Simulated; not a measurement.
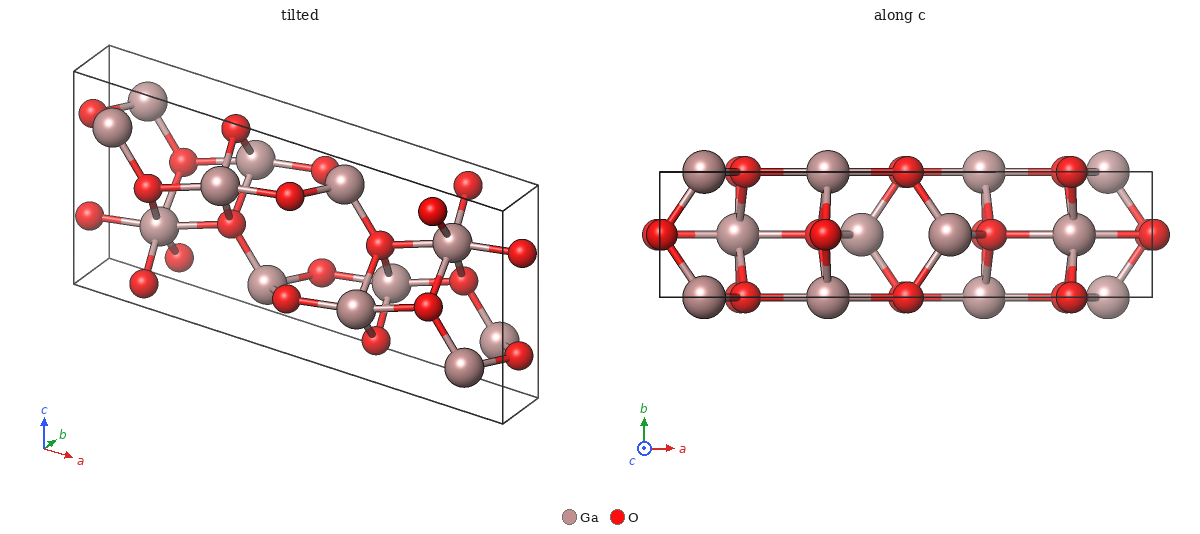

The figure gives a ball-and-stick picture of the atoms, viewed slightly off an axis and along the c axis. Lines trace the edges of the conventional unit cell. Cell: a = 12.45 Å, b = 3.08 Å, c = 5.88 Å, α = 90.00°, β = 103.70°, γ = 90.00°.

Origin of the cell: a measured structure from the Crystallography Open Database. Earlier steps of the study may have refined or changed the cell and positions. A calculation with the program used it as input.

Characterise what is shown.

Answer. The formula is Ga2O3. It belongs to space group C2/m (No. 12) and has a base-centred monoclinic lattice. It has 20 atoms to the cell (8 Ga, 12 O). Ga takes two kinds of site: 4i with four O in a distorted tetrahedral arrangement at about 1.9 Å; 4i with six O in a distorted octahedral arrangement at about 2.0 to 2.1 Å. O takes three kinds of site: 4i with three Ga at about 1.9 to 2.0 Å; 4i with four Ga in a distorted tetrahedral arrangement at about 1.9 to 2.1 Å; 4i with three Ga in a distorted trigonal planar arrangement at about 1.9 to 2.0 Å. The bonds build a three-dimensional framework.

Electronic-structure method: DFT PBE, scalar-relativistic, plane waves, PAW. Parameters: a cutoff energy of 420 eV, k-points about 0.21 Å⁻¹ apart, Gaussian smearing of 0.02 eV, no spin polarisation.

How large a gap does the method give, if there is one?

Answer. A semiconductor at this level, with a gap of 2.01 eV, indirect.

State the Bader charges by element.

Answer. Ga +1.85 to +1.91 e; O -1.25 e.

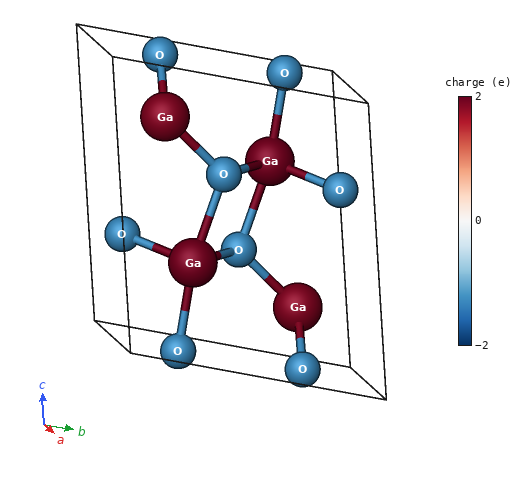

The atoms coloured by those charges. The run's cell of 10 atoms is drawn in a reduced setting, so axes and origin can differ from the first picture.

Is the structure in equilibrium?

Answer. Yes. All forces vanish to within 0.01 eV/Å. The pressure is 0.0 GPa, close to zero.

Run time: a run of the PBE single point behind this (10 atoms in its input) took 2.6 min of wall time on 2 threads of Arm Neoverse V2, with a peak memory of 2.2 GiB. Launch command: `dft run input.yaml --threads 2 --pin off --max-ram 5120MiB --backend cpu --events-out ev --progress --plain --runs-dir out`. The host was shared with other jobs. The program was a development build.
